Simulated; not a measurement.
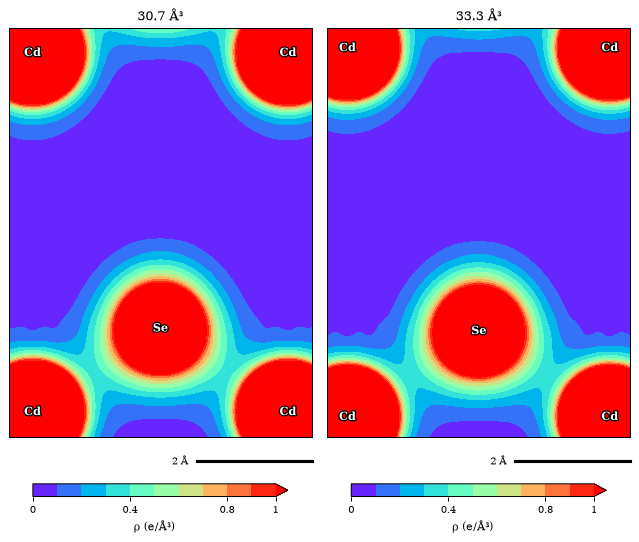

Cd$_{2}$TeSe. The valence electron density of cells scaled evenly to different volumes (given per atom above each panel), on the (100) plane of each (indices in the axes of the cell below), at one length scale and on one colour scale.

A structure from a database of computed crystals, not necessarily the ambient phase.

The calculation used an electronic-structure code, Kohn-Sham DFT of a periodic cell, PBEsol, built-in PAW.

Core electrons are frozen (PAW), and the valence fields are smoothed inside the atomic spheres.

The largest cell:

```
Te Cd Se
1.0
     4.55907    0.00000    0.00000
     0.00000    4.55907    0.00000
     0.00000    0.00000    6.40969
Te Cd Se
1 2 1
Direct
  0.00000 0.00000 0.50000
  0.00000 0.50000 0.23232
  0.50000 0.00000 0.76768
  0.50000 0.50000 0.00000
```

| volume (Å³/atom) | Cd–Se contact in the plane (Å) | ρ at its midpoint (e/Å³) | pressure (GPa) | gap on the mesh (eV) | 
| --- | --- | --- | --- | --- |
| 30.74 | 2.651 | 0.375 | 0.5 | 0.42 | 
| 32.03 | 2.687 | ? | ? | ? | 
| 33.31 | 2.723 | 0.334 | −2.7 | 0.26 | 

Question: What values belong in the row with question marks?

Answer: Over the known rows ln ρ falls by 1.61 per Å of Cd–Se distance (the line through the two), which gives 0.354 e/Å³ at 2.687 Å; the calculation gives 0.353 e/Å³. For the pressure, a straight line in volume between the neighbouring rows gives −1.1 GPa; the calculation gives −1.3. For the gap on the mesh, a straight line in volume between the neighbouring rows gives 0.34 eV; the calculation gives 0.34.

Run times: 3 timed runs behind this (PBEsol single point; inputs of 4 atoms) took 10 to 11 s of wall time each, on one thread of Intel Xeon at 2.3 GHz. Launch command: `dft run input.yaml --threads 1 --pin off --max-ram 3584MiB --backend cpu --events-out ev --progress --plain --runs-dir out`. The hosts were shared with other jobs. The program was a development build.
